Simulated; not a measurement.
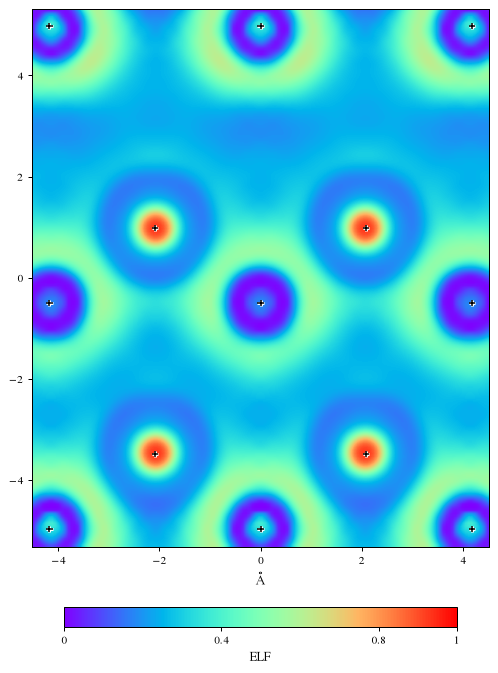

The electron localisation function on a plane through atoms (crosses mark nuclei in the plane).

The calculation used DFT PBEsol, scalar-relativistic, plane waves, PAW.

Candidates:
A. AlCu3, a = 4.18 Å, b = 5.12 Å, c = 9.95 Å, α = 90.00°, β = 90.00°, γ = 90.00°. Space group Pmm2; a cell that goes back to a database of computed crystals (as listed there, or changed since), not necessarily the ambient phase; not relaxed (largest force 1.0 eV/Å); computed pressure about −6 GPa in this cell; computed without spin polarisation.
B. Co2Ge, a = 3.95 Å, b = 3.95 Å, c = 4.93 Å, α = 90.00°, β = 90.00°, γ = 120.00°. Space group P6₃/mmc; a cell that goes back to a database of computed crystals (as listed there, or changed since), not necessarily the ambient phase; computed without spin polarisation.
C. Hf3Si2, a = 6.98 Å, b = 6.98 Å, c = 3.61 Å, α = 90.00°, β = 90.00°, γ = 90.00°. Space group P4/mbm; a cell that goes back to a database of computed crystals (as listed there, or changed since), not necessarily the ambient phase.

> Which candidate gave the map?

Candidate A: AlCu3 on the (010) plane of the conventional cell, which holds Al and Cu. Al–Cu (2.56 Å): the ELF is about 0.45 at the midpoint.

Wall times: PBEsol single point (2 runs, 6 to 16 atoms), 3.8 to 4.1 min each on 1 to 2 threads; PBEsol cell relaxation (10 atoms), 5.5 min on 2 threads. They ran on various Arm Neoverse processors. The times give a sense of scale, and aren't a controlled comparison. The hosts were shared, and the program was a development build.
